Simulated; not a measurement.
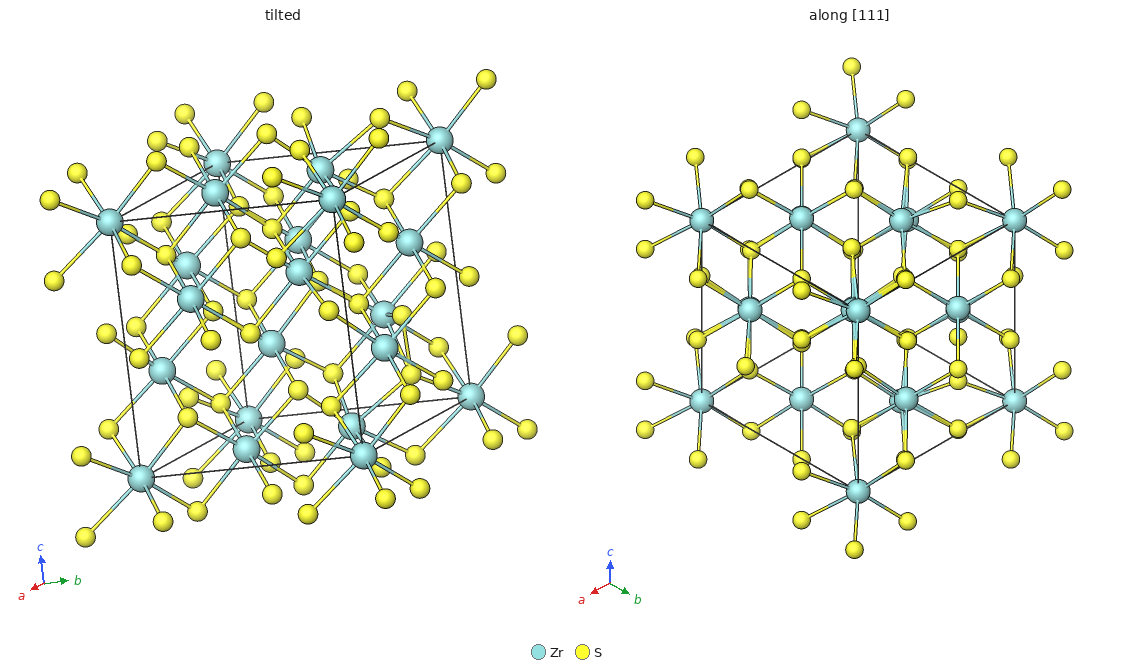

Crystal structure, ball-and-stick style, seen slightly off an axis and along [111]. One simulation cell is framed, with atoms on its boundary repeated. Some neighbours outside the box are added. Cell: a = 9.296 Å, b = 9.296 Å, c = 9.296 Å, α = 72.98°, β = 72.98°, γ = 72.98°.

Describe the crystal.

- It has the composition Zr9S19.
- One cell contains 9 Zr, 19 S, 28 atoms in all.
- The contacts within bonding distance build Zr9S19 layers parallel to (111).

Starting structure: a structure listed in the Materials Project, repeated into a supercell with a point defect put in. The atoms were relaxed in a fixed cell with the program, DFT PBE, scalar-relativistic, plane waves, PAW.

The PBE relaxation behind this (28 atoms in its input) needed 2 min of wall time on 4 threads of Intel Xeon Platinum 8488C (Sapphire Rapids), with a peak memory of 2.1 GiB. The host was shared, and the program was a development build.
